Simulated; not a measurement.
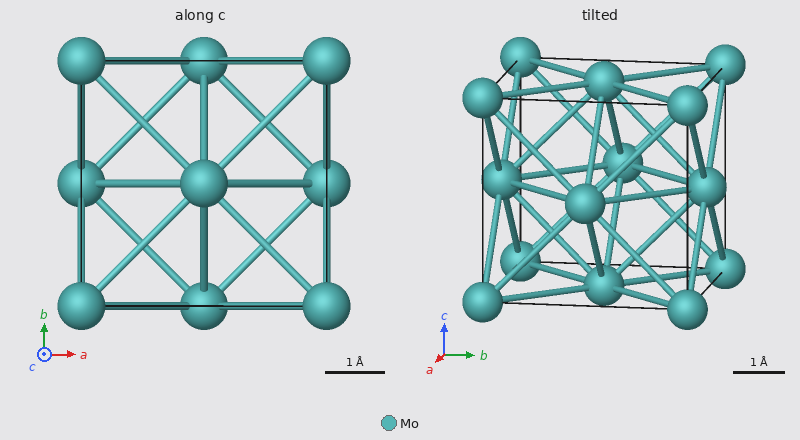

Ball-and-stick model, viewed along the c axis and slightly off an axis. The parallelepiped is the conventional unit cell.

Mo, space group Fm-3m (No. 225), a = 4.16 Å, b = 4.16 Å, c = 4.16 Å, α = 90.00°, β = 90.00°, γ = 90.00°.

Setup: DFT PBE, scalar-relativistic, plane waves, PAW; a 420 eV plane-wave basis, k-points about 0.15 Å⁻¹ apart, Gaussian smearing of 0.1 eV, no spin polarisation.

**Metal or not?**

A metal: bands cross the Fermi level.

**Under what pressure is the structure?**

The computed pressure is -21.9 GPa (stretched: it would shrink).

The cell started as a structure as deposited in the Crystallography Open Database. The cell was then strained or its atoms displaced on purpose. The program was used for an electronic-structure calculation on it.

At this level of theory the cell isn't at rest (stretched, at -22 GPa), so its distances can differ from those at equilibrium, the more so the softer the solid.

Time and hardware: the PBE single point behind this took 6.1 s of wall time on one thread (processor not recorded). Command: `dft run input.yaml --threads 1 --pin off --max-ram 1331MiB --backend cpu --events-out ev --progress --plain --runs-dir out`. The program was a development build.
